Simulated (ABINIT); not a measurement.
# Geometry relaxation of MoS2 (part 4 of 4)

MoS2 (P-6m2, 3 atoms in the cell); Kohn-Sham DFT of a periodic cell, PBEsol, JTH PAW PBE v2.0, no spin polarisation (ABINIT 10.8.3); cutoff 544.23 eV, 8×8×2 k-mesh, fermi-dirac of 0.05 eV. The structure derives from a Materials Project entry.

Geometry of the input (Å; fractional positions):
```
3.1841  0.0000  0.0000
-1.5921  2.7575  0.0000
0.0000  0.0000  17.3346
Mo 0.0000  0.0000  0.0000
S  0.3333  0.6667  0.9105
S  0.3333  0.6667  0.0895
```

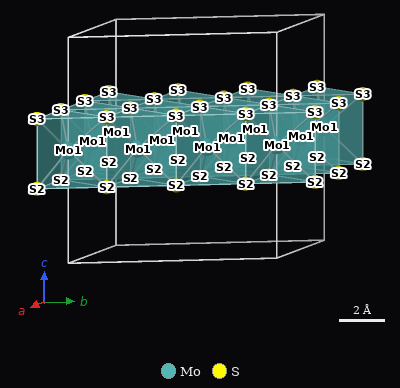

The geometry at step 3 of the log (polyhedral view of the 2 × 3 repeat of the cell, with the vacuum cut short, seen slightly off an axis; polyhedra are completed across the faces of the cell; atoms are numbered from 1 in the order of the input).

Output, continued:
```
---OUTPUT-----------------------------------------------------------------------

 Cartesian coordinates (xcart) [bohr]
  5.68065313704337E-27 -4.88920255666927E-28  0.00000000000000E+00
 -1.09931942296011E-16  3.43008035692824E+00  2.97049448142269E+01
 -1.09931942296011E-16  3.43008035692824E+00  2.94300880168656E+00
 Reduced coordinates (xred)
  9.08653114481383E-28 -9.50260061554890E-29  0.00000000000000E+00
  3.33333333333333E-01  6.66666666666667E-01  9.09856255117563E-01
  3.33333333333333E-01  6.66666666666667E-01  9.01437448824376E-02
 Cartesian forces (fcart) [Ha/bohr]; max,rms= 5.68615E-04 2.68048E-04 (free atoms)
 -3.62580297282884E-28 -6.97786107473328E-29 -0.00000000000000E+00
  3.62580297282883E-28 -6.97786107473328E-29 -5.68615138268394E-04
 -4.48415508583941E-44  1.39557221494665E-28  5.68615138268394E-04
 Gradient of E wrt nuclear positions in reduced coordinates (gred)
  2.15411617852351E-27 -7.18038726174503E-28  0.00000000000000E+00
 -2.15411617852351E-27  1.43607745234901E-27  1.85641206594927E-02
  2.66406947365895E-43 -7.18038726174503E-28 -1.85641206594927E-02
 Scale of Primitive Cell (acell) [bohr]
  5.94107345232518E+00  5.94107345226407E+00  3.26479536159134E+01
 Real space primitive translations (rprimd) [bohr]
  5.94107345232518E+00  0.00000000000000E+00  0.00000000000000E+00
 -2.97053672616259E+00  5.14512053539236E+00  0.00000000000000E+00
  0.00000000000000E+00  0.00000000000000E+00  3.26479536159134E+01
 Unitary Cell Volume (ucvol) [Bohr^3]=  9.97967596137415E+02
 Angles (23,13,12)= [degrees]
  9.00000000000000E+01  9.00000000000000E+01  1.20000000000340E+02
 Lengths [Bohr]
  5.94107345232518E+00  5.94107345226407E+00  3.26479536159134E+01
 Stress tensor in cartesian coordinates (strten) [Ha/bohr^3]
  6.37019315005705E-07  0.00000000000000E+00  0.00000000000000E+00
  0.00000000000000E+00  6.37019339495446E-07  0.00000000000000E+00
  0.00000000000000E+00  0.00000000000000E+00 -2.96373354010922E-06
 Total energy (etotal) [Ha]= -8.95547845332230E+01

 Difference of energy with previous step (new-old):
           Absolute (Ha)=-1.71010E-06
           Relative     =-1.90955E-08

--- Iteration: ( 7/60) Internal Cycle: (1/1)
--------------------------------------------------------------------------------

---SELF-CONSISTENT-FIELD CONVERGENCE--------------------------------------------

--- !BeginCycle
iteration_state: {dtset: 1, itime: 7, icycle: 1, }
solver: {iscf: 17, nstep: 100, nline: 4, wfoptalg: 10, }
tolerances: {tolvrs: 1.00E-09, }
...

     iter   Etot(hartree)      deltaE(h)  residm     nres2
 ETOT  1  -89.557528713428    -8.956E+01 3.291E-01 3.921E-01
 ETOT  2  -89.556536854546     9.919E-04 4.344E-04 4.931E-01
 ETOT  3  -89.555597901062     9.390E-04 5.561E-04 2.748E-02
 ETOT  4  -89.555466999861     1.309E-04 2.976E-06 9.465E-03
 ETOT  5  -89.555396967339     7.003E-05 2.648E-06 5.530E-03
 ETOT  6  -89.555260414255     1.366E-04 1.353E-07 2.478E-03
 ETOT  7  -89.555200042704     6.037E-05 5.837E-08 2.112E-03
 ETOT  8  -89.555110074148     8.997E-05 5.516E-08 1.588E-03
 ETOT  9  -89.555016402530     9.367E-05 6.825E-08 1.149E-03
 ETOT 10  -89.554927951826     8.845E-05 7.293E-08 8.219E-04
 ETOT 11  -89.554855870226     7.208E-05 6.331E-08 5.650E-04
 ETOT 12  -89.554825941232     2.993E-05 1.614E-08 4.645E-04
 ETOT 13  -89.554822829032     3.112E-06 4.798E-09 4.504E-04
 ETOT 14  -89.554799379293     2.345E-05 1.026E-08 3.728E-04
 ETOT 15  -89.554758574794     4.080E-05 8.039E-08 2.058E-04
 ETOT 16  -89.554767303797    -8.729E-06 4.227E-09 2.506E-04
 ETOT 17  -89.554755493591     1.181E-05 5.596E-09 1.847E-04
 ETOT 18  -89.554744276760     1.122E-05 5.986E-08 9.221E-05
 ETOT 19  -89.554755055822    -1.078E-05 2.867E-08 3.324E-05
 ETOT 20  -89.554776338288    -2.128E-05 2.577E-08 4.749E-06
 ETOT 21  -89.554783843669    -7.505E-06 7.361E-09 1.203E-06
 ETOT 22  -89.554785169012    -1.325E-06 4.309E-09 1.547E-07
 ETOT 23  -89.554785227136    -5.812E-08 1.722E-09 5.340E-08
 ETOT 24  -89.554785055553     1.716E-07 4.506E-10 9.524E-08
 ETOT 25  -89.554785253225    -1.977E-07 4.237E-10 1.097E-08
 ETOT 26  -89.554785256634    -3.409E-09 4.291E-11 7.437E-10

 At SCF step   26       nres2   =  7.44E-10 < tolvrs=  1.00E-09 =>converged.

 Cartesian components of stress tensor (hartree/bohr^3)
  sigma(1 1)= -1.76432465E-06  sigma(3 2)=  0.00000000E+00
  sigma(2 2)= -1.76432462E-06  sigma(3 1)=  0.00000000E+00
  sigma(3 3)=  1.29304150E-07  sigma(2 1)=  0.00000000E+00

--- !ResultsGS
iteration_state: {dtset: 1, itime: 7, icycle: 1, }
comment   : Summary of ground state results
lattice_vectors:
- [  5.9353592,   0.0000000,   0.0000000, ]
- [ -2.9676796,   5.1401718,   0.0000000, ]
- [  0.0000000,   0.0000000,  32.6396129, ]
lattice_lengths: [   5.93536,    5.93536,   32.63961, ]
lattice_angles: [ 90.000,  90.000, 120.000, ] # degrees, (23, 13, 12)
lattice_volume:   9.9579431E+02
convergence: {deltae: -3.409E-09, res2:  7.437E-10, residm:  4.291E-11, diffor: null, }
etotal    :  -8.95547853E+01
entropy   :   0.00000000E+00
fermie    :  -4.30555004E-03
cartesian_stress_tensor: # hartree/bohr^3
- [ -1.76432465E-06,   0.00000000E+00,   0.00000000E+00, ]
- [  0.00000000E+00,  -1.76432462E-06,   0.00000000E+00, ]
- [  0.00000000E+00,   0.00000000E+00,   1.29304150E-07, ]
pressure_GPa:   3.3337E-02
xred      :
- [  1.0798E-27,  -5.4450E-29,   0.0000E+00, Mo]
- [  3.3333E-01,   6.6667E-01,   9.0969E-01,  S]
- [  3.3333E-01,   6.6667E-01,   9.0313E-02,  S]
cartesian_forces: # hartree/bohr
- [  3.02441144E-29,  -1.74614476E-29,  -0.00000000E+00, ]
- [ -6.04882288E-29,   3.49228952E-29,   3.84679486E-05, ]
- [  3.02441144E-29,  -1.74614476E-29,  -3.84679486E-05, ]
force_length_stats: {min:   3.49228952E-29, max:   3.84679486E-05, mean:   2.56452990E-05, }
...

 Integrated electronic density in atomic spheres:
 ------------------------------------------------
 Atom  Sphere_radius  Integrated_density
    1        2.20740         11.30270296
    2        1.90380          3.58679804
    3        1.90380          3.58679804

---OUTPUT-----------------------------------------------------------------------

 Cartesian coordinates (xcart) [bohr]
  6.57064120598569E-27 -2.79880003117434E-28  0.00000000000000E+00
 -1.09826206695560E-16  3.42678121021471E+00  2.96918361503909E+01
 -1.09826206695560E-16  3.42678121021471E+00  2.94777678885715E+00
 Reduced coordinates (xred)
  1.07980869148280E-27 -5.44495423836135E-29  0.00000000000000E+00
  3.33333333333333E-01  6.66666666666667E-01  9.09687140152556E-01
  3.33333333333333E-01  6.66666666666667E-01  9.03128598474445E-02
 Cartesian forces (fcart) [Ha/bohr]; max,rms= 3.84679E-05 1.81340E-05 (free atoms)
  3.02441144042112E-29 -1.74614475929126E-29 -0.00000000000000E+00
 -6.04882288084224E-29  3.49228951858253E-29  3.84679485578872E-05
  3.02441144042112E-29 -1.74614475929126E-29 -3.84679485578872E-05
 Gradient of E wrt nuclear positions in reduced coordinates (gred)
 -1.79509681543626E-28  1.79509681543626E-28 -0.00000000000000E+00
  3.59019363087252E-28 -3.59019363087251E-28 -1.25557895149634E-03
 -1.79509681543626E-28  1.79509681543626E-28  1.25557895149634E-03
 Scale of Primitive Cell (acell) [bohr]
  5.93535916259564E+00  5.93535916253459E+00  3.26396129392480E+01
 Real space primitive translations (rprimd) [bohr]
  5.93535916259564E+00  0.00000000000000E+00  0.00000000000000E+00
 -2.96767958129782E+00  5.14017181532207E+00  0.00000000000000E+00
  0.00000000000000E+00  0.00000000000000E+00  3.26396129392480E+01
 Unitary Cell Volume (ucvol) [Bohr^3]=  9.95794309622632E+02
 Angles (23,13,12)= [degrees]
  9.00000000000000E+01  9.00000000000000E+01  1.20000000000340E+02
 Lengths [Bohr]
  5.93535916259564E+00  5.93535916253459E+00  3.26396129392480E+01
 Stress tensor in cartesian coordinates (strten) [Ha/bohr^3]
 -1.76432464723500E-06  0.00000000000000E+00  0.00000000000000E+00
  0.00000000000000E+00 -1.76432462270406E-06  0.00000000000000E+00
  0.00000000000000E+00  0.00000000000000E+00  1.29304149759494E-07
 Total energy (etotal) [Ha]= -8.95547852566344E+01

 Difference of energy with previous step (new-old):
           Absolute (Ha)=-7.23411E-07
           Relative     =-8.07786E-09

 At Broyd/MD step   7, gradients are converged :
  max grad (force/stress) = 1.7643E-04 < tolmxf= 5.0000E-04 ha/bohr (free atoms)

================================================================================

 ----iterations are completed or convergence reached----

 Mean square residual over all n,k,spin=   25.185E-13; max=  42.906E-12
 reduced coordinates (array xred) for    3 atoms
       0.000000000000     -0.000000000000      0.000000000000
       0.333333333333      0.666666666667      0.909687140153
       0.333333333333      0.666666666667      0.090312859847
 rms dE/dt=  5.9189E-04; max dE/dt=  1.2556E-03; dE/dt below (all hartree)
    1       0.000000000000      0.000000000000      0.000000000000
    2       0.000000000000     -0.000000000000     -0.001255578951
    3       0.000000000000      0.000000000000      0.001255578951

 cartesian coordinates (angstrom) at end:
    1      0.00000000000000    -0.00000000000000     0.00000000000000
    2     -0.00000000000000     1.81337452196601    15.71224302999336
    3     -0.00000000000000     1.81337452196601     1.55989629843377

 cartesian forces (hartree/bohr) at end:
    1      0.00000000000000    -0.00000000000000    -0.00000000000000
    2     -0.00000000000000     0.00000000000000     0.00003846794856
    3      0.00000000000000    -0.00000000000000    -0.00003846794856
 frms,max,avg= 1.8133965E-05 3.8467949E-05   0.000E+00  0.000E+00  0.000E+00 h/b

 cartesian forces (eV/Angstrom) at end:
    1      0.00000000000000    -0.00000000000000    -0.00000000000000
    2     -0.00000000000000     0.00000000000000     0.00197810144776
    3      0.00000000000000    -0.00000000000000    -0.00197810144776
 frms,max,avg= 9.3248597E-04 1.9781014E-03   0.000E+00  0.000E+00  0.000E+00 e/A
 length scales=  5.935359162596  5.935359162535 32.639612939248 bohr
              =  3.140856805239  3.140856805207 17.272139328427 angstroms
 Fermi (or HOMO) energy (hartree) =  -0.00431   Average Vxc (hartree)=  -0.16630
 Eigenvalues (hartree) for nkpt=  20  k points:
 kpt#   1, nband= 17, wtk=  0.00781, kpt=  0.0000  0.0000  0.0000 (reduced coord)
  -2.26998   -1.32179   -1.31209   -1.31209   -0.56161   -0.51157   -0.25041   -0.13413
  -0.13413   -0.10677   -0.09152   -0.09152   -0.04157    0.06797    0.06797    0.07778
   0.07778
      occupation numbers for kpt#   1
   2.00000    2.00000    2.00000    2.00000    2.00000    2.00000    2.00000    2.00000
   2.00000    2.00000    2.00000    2.00000    2.00000    0.00000    0.00000    0.00000
   0.00000
 prteigrs : prtvol=0 or 1, do not print more k-points.

 Fermi (or HOMO) energy (eV) =  -0.11716   Average Vxc (eV)=  -4.52519
 Eigenvalues (   eV  ) for nkpt=  20  k points:
 kpt#   1, nband= 17, wtk=  0.00781, kpt=  0.0000  0.0000  0.0000 (reduced coord)
 -61.76934  -35.96764  -35.70378  -35.70378  -15.28218  -13.92040   -6.81414   -3.64995
  -3.64995   -2.90528   -2.49050   -2.49050   -1.13123    1.84952    1.84952    2.11640
   2.11640
 prteigrs : prtvol=0 or 1, do not print more k-points.

--- !EnergyTerms
iteration_state     : {dtset: 1, itime: 7, icycle: 1, }
comment             : Components of total free energy in Hartree
kinetic             :  1.86192613578574E+01
hartree             :  2.31321622489454E+02
xc                  : -1.12011940302516E+01
Ewald energy        :  1.52825807594299E+02
psp_core            :  8.92349619181795E-01
local_psp           : -4.94642684045646E+02
PAW spherical_terms :  1.26300490105719E+01
internal            : -8.95547880045339E+01
'-kT*entropy'       : -1.59194138263794E-11
total_energy        : -8.95547880045498E+01
total_energy_eV     : -2.43690992656875E+03
...

--- !EnergyTermsDC
iteration_state     : {dtset: 1, itime: 7, icycle: 1, }
comment             : '"Double-counting" decomposition of free energy'
band_energy         : -1.64960357365447E+01
Ewald energy        :  1.52825807594299E+02
psp_core            :  8.92349619181795E-01
xc_dc               : -2.29882574491437E+02
PAW spherical_terms :  3.10566775788315E+00
internal            : -8.95547852566185E+01
'-kT*entropy'       : -1.59194138263794E-11
total_energy_dc     : -8.95547852566344E+01
total_energy_dc_eV  : -2.43690985179416E+03
...

--- !EnergyTermsWithPAWCore
iteration_state     : {dtset: 1, itime: 7, icycle: 1, }
comment             : 'Components of total free energy, including PAW core contributions'
Total energy        : -4.84411008079472E+03
Total energy DC     : -4.84411007804681E+03
Total energy (eV)   : -1.31814950426555E+05
Total energy DC (eV): -1.31814950351781E+05
...

 rms coord change=  3.8650E-04   atom, delta coord (reduced):
     1        0.000000000000     -0.000000000000      0.000000000000
     2        0.000000000000      0.000000000000     -0.000819879847
     3        0.000000000000      0.000000000000      0.000819879847

 Cartesian components of stress tensor (hartree/bohr^3)
  sigma(1 1)= -1.76432465E-06  sigma(3 2)=  0.00000000E+00
  sigma(2 2)= -1.76432462E-06  sigma(3 1)=  0.00000000E+00
  sigma(3 3)=  1.29304150E-07  sigma(2 1)=  0.00000000E+00

-Cartesian components of stress tensor (GPa)         [Pressure=  3.3337E-02 GPa]
- sigma(1 1)= -5.19082232E-02  sigma(3 2)=  0.00000000E+00
- sigma(2 2)= -5.19082225E-02  sigma(3 1)=  0.00000000E+00
- sigma(3 3)=  3.80425943E-03  sigma(2 1)=  0.00000000E+00

== END DATASET(S) ==============================================================
================================================================================

 -outvars: echo values of variables after computation  --------
            acell      5.9353591626E+00  5.9353591625E+00  3.2639612939E+01 Bohr
           etotal     -8.9554785257E+01
            fcart      3.0244114404E-29 -1.7461447593E-29 -0.0000000000E+00
                      -6.0488228808E-29  3.4922895186E-29  3.8467948558E-05
                       3.0244114404E-29 -1.7461447593E-29 -3.8467948558E-05
            rprim      1.0000000000E+00  0.0000000000E+00  0.0000000000E+00
                      -5.0000000001E-01  8.6602540378E-01  0.0000000000E+00
                       0.0000000000E+00  0.0000000000E+00  1.0000000000E+00
           strten     -1.7643246472E-06 -1.7643246227E-06  1.2930414976E-07
                       0.0000000000E+00  0.0000000000E+00  0.0000000000E+00
           xangst      3.4770335849E-27 -1.4810611934E-28  0.0000000000E+00
                      -5.8117525704E-17  1.8133745220E+00  1.5712243030E+01
                      -5.8117525704E-17  1.8133745220E+00  1.5598962984E+00
             xred      1.0798086915E-27 -5.4449542384E-29  0.0000000000E+00
                       3.3333333333E-01  6.6666666667E-01  9.0968714015E-01
                       3.3333333333E-01  6.6666666667E-01  9.0312859847E-02
 Calculation completed.
```

Trajectory as extended XYZ (Å, eV, eV/Å), 7 frames, from step=0 to step=6:
```
3
Lattice="3.1841 0.0000 0.0000 -1.5921 2.7575 0.0000 0.0000 0.0000 17.3346" Properties=species:S:1:pos:R:3:forces:R:3 step=0 energy=-2436.89349
Mo    0.0000    0.0000    0.0000    0.0000   0.0000   0.0000
S     0.0000    1.8384   15.7833    0.0000   0.0000   0.1190
S     0.0000    1.8384    1.5513    0.0000   0.0000  -0.1190
3
Lattice="3.1796 0.0000 0.0000 -1.5898 2.7536 0.0000 0.0000 0.0000 17.3274" Properties=species:S:1:pos:R:3:forces:R:3 step=1 energy=-2436.89731
Mo    0.0000    0.0000    0.0000    0.0000   0.0000   0.0000
S     0.0000    1.8357   15.7780    0.0000   0.0000   0.0533
S     0.0000    1.8357    1.5495    0.0000   0.0000  -0.0533
3
Lattice="3.1488 0.0000 0.0000 -1.5744 2.7269 0.0000 0.0000 0.0000 17.2836" Properties=species:S:1:pos:R:3:forces:R:3 step=2 energy=-2436.90950
Mo    0.0000    0.0000    0.0000    0.0000   0.0000   0.0000
S     0.0000    1.8180   15.7270    0.0000   0.0000  -0.0109
S     0.0000    1.8180    1.5566    0.0000   0.0000   0.0109
3
Lattice="3.1401 0.0000 0.0000 -1.5701 2.7194 0.0000 0.0000 0.0000 17.2726" Properties=species:S:1:pos:R:3:forces:R:3 step=3 energy=-2436.90836
Mo    0.0000    0.0000    0.0000    0.0000   0.0000   0.0000
S     0.0000    1.8129   15.7039    0.0000   0.0000   0.1667
S     0.0000    1.8129    1.5686    0.0000   0.0000  -0.1667
3
Lattice="3.1445 0.0000 0.0000 -1.5722 2.7232 0.0000 0.0000 0.0000 17.2774" Properties=species:S:1:pos:R:3:forces:R:3 step=4 energy=-2436.90979
Mo    0.0000    0.0000    0.0000    0.0000   0.0000   0.0000
S     0.0000    1.8155   15.7204    0.0000   0.0000  -0.0343
S     0.0000    1.8155    1.5569    0.0000   0.0000   0.0343
3
Lattice="3.1439 0.0000 0.0000 -1.5719 2.7227 0.0000 0.0000 0.0000 17.2766" Properties=species:S:1:pos:R:3:forces:R:3 step=5 energy=-2436.90983
Mo    0.0000    0.0000    0.0000    0.0000   0.0000   0.0000
S     0.0000    1.8151   15.7192    0.0000   0.0000  -0.0292
S     0.0000    1.8151    1.5574    0.0000   0.0000   0.0292
3
Lattice="3.1409 0.0000 0.0000 -1.5704 2.7201 0.0000 0.0000 0.0000 17.2721" Properties=species:S:1:pos:R:3:forces:R:3 step=6 energy=-2436.90985
Mo    0.0000    0.0000    0.0000    0.0000   0.0000   0.0000
S     0.0000    1.8134   15.7122    0.0000   0.0000   0.0020
S     0.0000    1.8134    1.5599    0.0000   0.0000  -0.0020
```

Key numbers:

```csv
quantity,value
outcome,converged
space group (tolerance 0.01 Å),P-6m2 (187)
electrons treated,26
free energy,−2436.9099 eV
Fermi energy,−0.117 eV
gap on the k-point mesh,2.08 eV
pressure,0.03 GPa
final volume,147.56 Å³
largest force (length of the vector) at the end,0.002 eV/Å
final cell,"a = 3.141 Å, b = 3.141 Å, c = 17.272 Å, α = 90.00°, β = 90.00°, γ = 120.00°"
hardware,"1 thread of Intel Xeon (Sapphire Rapids), 32 GiB of memory available, shared host"
wall time,17 min
peak memory,0.25 GiB
```
